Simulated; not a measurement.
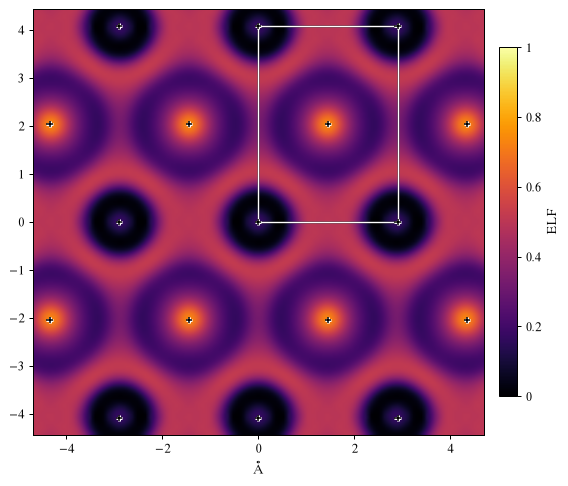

The electron localisation function on a plane through atoms (crosses mark nuclei in the plane).

Method: DFT PBE, scalar-relativistic, plane waves, PAW.

Candidates:
A. MgGa15P16 (cell charge −1, with a compensating background) (cell with a defect), a = 9.54 Å, b = 9.54 Å, c = 9.54 Å, α = 109.47°, β = 109.47°, γ = 109.47°. 
B. Si2N2O, a = 8.96 Å, b = 5.55 Å, c = 4.90 Å, α = 90.00°, β = 90.00°, γ = 90.00°. Space group Cmc2₁.
C. AlNi, a = 2.89 Å, b = 2.89 Å, c = 2.90 Å, α = 90.00°, β = 90.00°, γ = 90.00°. Space group P4/mmm; a cell that goes back to a database of computed crystals (as listed there, or changed since), not necessarily the ambient phase; computed without spin polarisation.

**Which candidate gave the map?**

Candidate C: AlNi on the (11̄0) plane of the standardised cell, which holds Al and Ni. Al–Ni (2.51 Å): the ELF is about 0.40 at the midpoint.

Wall times: PBE cell relaxation (2 runs, 2 to 10 atoms), 54 to 80 s each on 1 to 4 threads; PBE relaxation (32 atoms), 3 min on 4 threads. They ran on various AMD EPYC, Arm Neoverse and Intel Xeon processors. Each time covers all that its run computed. The hosts were shared, and the program was a development build.
